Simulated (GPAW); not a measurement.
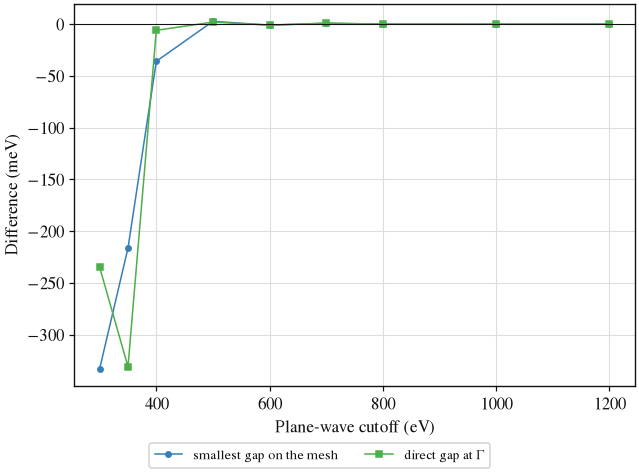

Gaps of ZrO₂, space group P4_2/nmc, 6 atoms in the cell (a = 3.596 Å, c = 5.177 Å (tetragonal axes)) as the plane-wave cutoff is raised, all else fixed. The plot shows differences from the last run. The cell is at −10 GPa in LDA. Method: LDA, the program's PAW data sets (release 1.2.1) made for this functional, no spin polarisation, no spin-orbit coupling, 5×5×3 k mesh, Fermi-Dirac smearing of 0.05 eV (GPAW).

**Which plane-wave cutoff is enough for 10 meV?**

The smallest gap on the mesh starts −333 meV from the last run and stays within 10 meV of it from 500 eV on. The direct gap at Γ starts −235 meV from the last run and stays within 10 meV of it from 400 eV on. The approach isn't monotonic for the direct gap at Γ.

| plane-wave cutoff | smallest gap on the mesh (eV) | direct gap at Γ (eV) |
| --- | --- | --- |
| 300 eV | 3.573 | 3.786 |
| 350 eV | 3.690 | 3.690 |
| 400 eV | 3.870 | 4.015 |
| 500 eV | 3.909 | 4.023 |
| 600 eV | 3.905 | 4.020 |
| 700 eV | 3.907 | 4.022 |
| 800 eV | 3.906 | 4.021 |
| 1000 eV | 3.906 | 4.021 |
| 1200 eV | 3.906 | 4.021 |

The k mesh is coarse. LDA, GGA and most meta-GGA functionals understate gaps. The usual form of ZrO2 is monoclinic.

Timing: 9 timed runs behind this took 9 to 56 s of wall time each (median 22 s), on one thread of Arm Neoverse V2. The hosts were shared with other jobs, which can slow a run.
